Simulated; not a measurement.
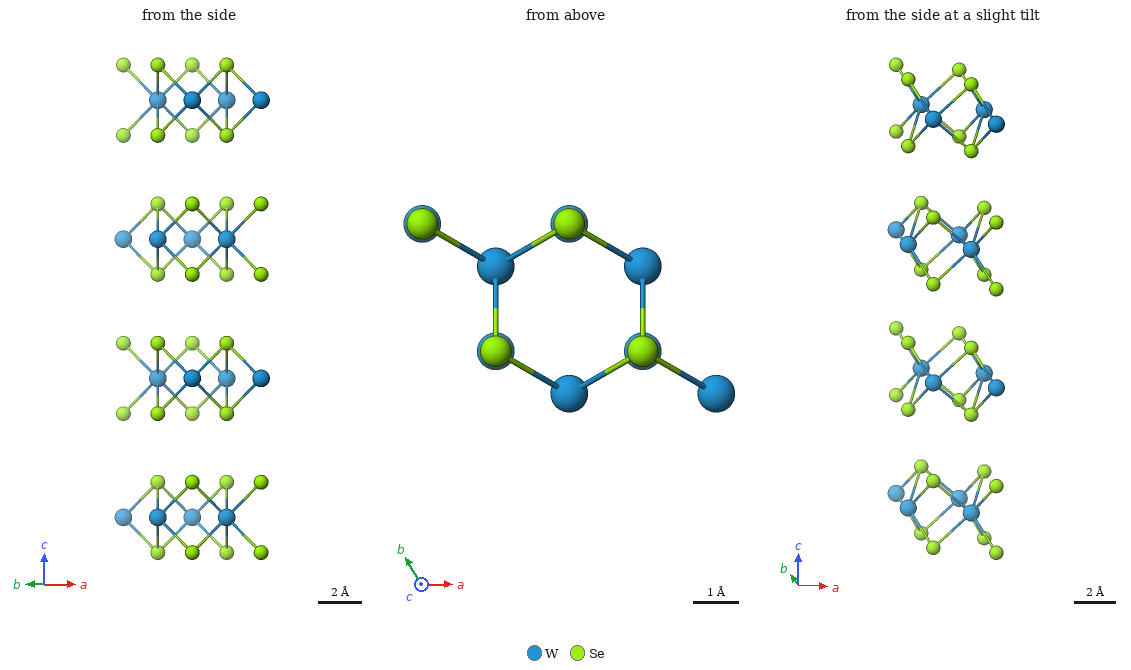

A ball-and-stick picture of a periodic slab, seen from the side, from above and from the side at a slight tilt. The surface normal points up in side views; the vacuum is left out. 2×2 cells are drawn in the plane, with atoms at the edges repeated.

The cell holds 4 W, 8 Se.

Q: Name the terminations.

A: The top face ends in Se, the bottom face in Se. The two faces are alike.

Q: What is its extent along the surface normal?

A: About 23 Å from the lowest to the highest atom.

Q: What is the order of the atomic planes, starting from the top?

A: Twelve planes: Se / W / Se / Se / W / Se / Se / W / Se / Se / W / Se.

The starting point was a structure listed in the Materials Project. It was relaxed at fixed volume with the program, DFT PBEsol, scalar-relativistic, plane waves, PAW.

Run time: the PBEsol fixed-volume relaxation behind this (12 atoms in its input) took 1.8 min of wall time on 2 threads of virtual AMD Turin (Zen 5), with a peak memory of 1.1 GiB. The host was shared with other jobs. The program was a development build.
